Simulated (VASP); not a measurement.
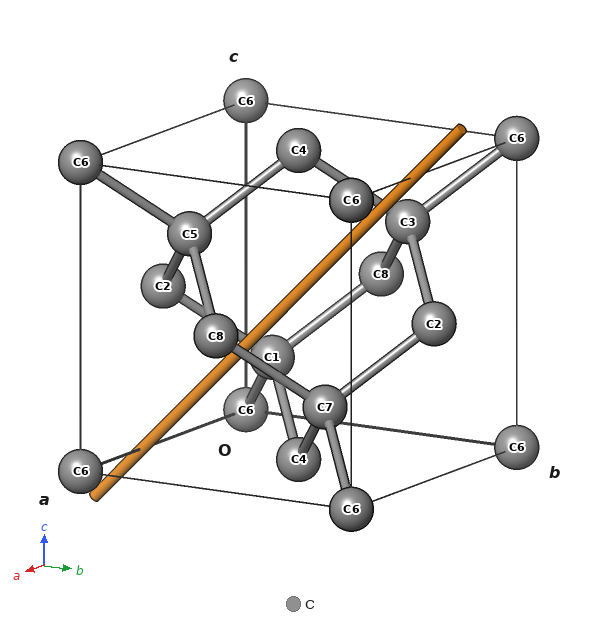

For C, the geometry relaxed with VASP 6.6.1, VASP Kohn-Sham DFT of a periodic cell, RPBE with D4, VASP PAW PBE potentials, recommended: the coloured rod is the axis of a symmetry operation of the crystal. All values are computed from the atomic coordinates in the standard setting (tolerance 0.002 Å).

a = 3.550 Å, b = 3.550 Å, c = 3.550 Å, α = 90.00°, β = 90.00°, γ = 90.00°.

```csv
atom,x,y,z
C1,0.2500,0.2500,0.2500
C2,0.5000,0.0000,0.5000
C3,0.2500,0.7500,0.7500
C4,0.5000,0.5000,0.0000
C5,0.7500,0.2500,0.7500
C6,0.0000,0.0000,0.0000
C7,0.7500,0.7500,0.2500
C8,0.0000,0.5000,0.5000
```

Take the operation x, y, z → −x+5/4, z+1/4, y+1/4.

What kind of operation is it, and where does it lie?

Answer. It is a 2₁ screw rotation with translation (0, 1/4, 1/4), about the line along [0 1 1] through (5/8, 1/2, 1/2).

Onto which atom does it carry each atom (up to whole multiples of a, b and c)?

Answer. C1 → C8, C2 → C7, C3 → C6, C4 → C5, C5 → C2, C6 → C1, C7 → C4, C8 → C3.

What is the crystal's space group?

Answer. Fd-3m (No. 227, origin choice 1).

The RPBE+D4 cell relaxation behind this (2 atoms in its input) took 37 s of wall time on one MPI rank of AMD EPYC 7R43 (Zen 3). Command: `mpirun -np 1 vasp_std > vasp.out`. The host was shared with other jobs, which can slow a run.
